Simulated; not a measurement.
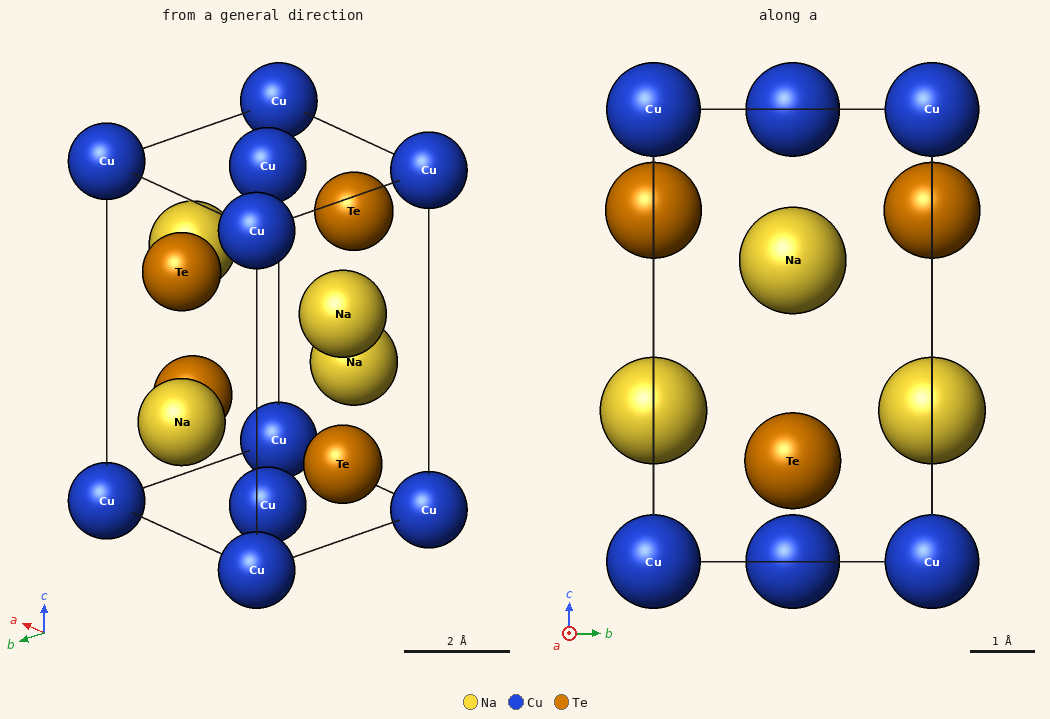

Crystal structure, spheres-only style, seen from a general direction and along the a axis. The conventional unit cell is drawn as a box.

Unit-cell dimensions: a = 4.380 Å, b = 4.380 Å, c = 7.110 Å, α = 90.00°, β = 90.00°, γ = 90.00°.

Formula?

NaCuTe. The cell holds 2 Na, 2 Cu, 2 Te, counting shared atoms by their share.

What is the space group?

P4/nmm (No. 129), with Na on 2c, Cu on 2a and Te on 2c.

Identify the structure type.

PbFCl type.

Its origin is a structure as deposited in the Crystallography Open Database. Earlier steps of the study may have refined or changed the cell and positions. It went into a calculation with the program.

Run time: the run behind this (6 atoms in its input) needed 60 s on 2 threads (processor not recorded). The program was a development build.
